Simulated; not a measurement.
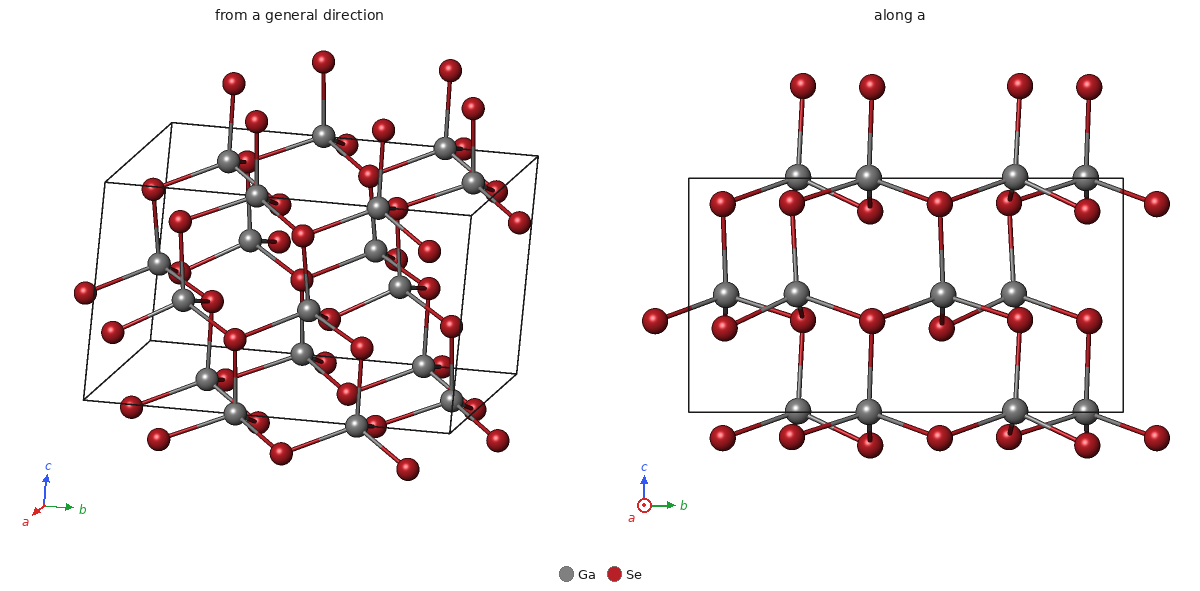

This ball-and-stick model is shown from a general direction and along the a axis. The conventional unit cell is outlined; an atom on or near a face, edge or corner is repeated at each equivalent position. Some neighbours outside the box are added.

Cell parameters: a = 6.649 Å, b = 11.653 Å, c = 6.637 Å, α = 90.00°, β = 108.85°, γ = 90.00°.

The composition is Ga$_{2}$Se$_{3}$.

State the lattice type.

Base-centred monoclinic.

Give the space group.

Cc (No. 9), with Ga on 4a, Ga on 4a, Se on 4a, Se on 4a and Se on 4a.

What lies around Ga?

Each Ga has four Se in a distorted tetrahedral arrangement at about 2.3 to 2.5 Å.

Describe the connectivity.

The bonds build a three-dimensional framework.

Its origin is a structure as deposited in the Crystallography Open Database. The picture shows the end point of a geometry optimisation with the program, DFT PBEsol, scalar-relativistic, plane waves, PAW.

A run of the PBEsol cell relaxation behind this (10 atoms in its input) took 3.2 min on 4 threads of AMD EPYC 7R43 (Zen 3), with a peak memory of 1.3 GiB. The host was shared with other jobs. The program was a development build.
